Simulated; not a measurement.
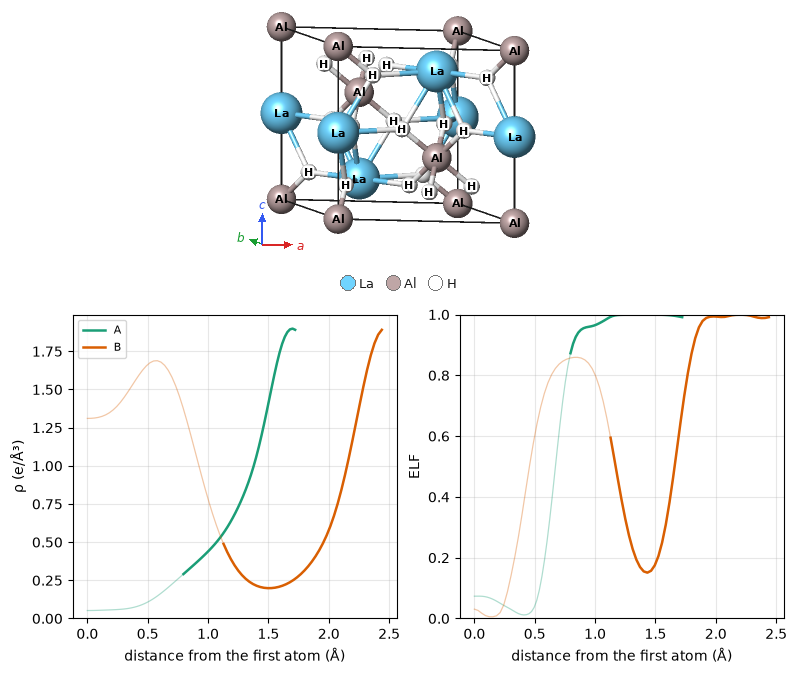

Figure. LaAlH$_{6}$. Valence charge density (pseudo) and ELF along straight lines between neighbouring atoms. Thin, pale parts lie inside the atomic spheres. The structure is drawn too.

Space group R-3m; a structure from a database of computed crystals, not necessarily the ambient phase; started from the database structure prototype, which need not be the ambient phase.

Level of theory: DFT, HSE06, plane waves, PAW.

Core electrons are frozen (PAW), and the valence fields are smoothed inside the atomic spheres.

### Which curve belongs to which contact (Al–H and La–H)? The first atom named is at distance zero.

Curve A: Al–H (1.72 Å): ρ is about 0.34 e/Å³ halfway; the ELF climbs to about 1 towards the hydrogen. Curve B: La–H (2.44 Å): the density is about 0.35 e/Å³ at the midpoint; the ELF climbs to about 1 towards the hydrogen (a hydride-like H with a filled shell, bound largely ionically).

The HSE06 single point behind this (8 atoms in its input) took 14 s of wall time on 4 threads of AMD EPYC 9R45 (Zen 5), with a peak memory of 1.2 GiB. The host was shared with other jobs. The program was a development build.
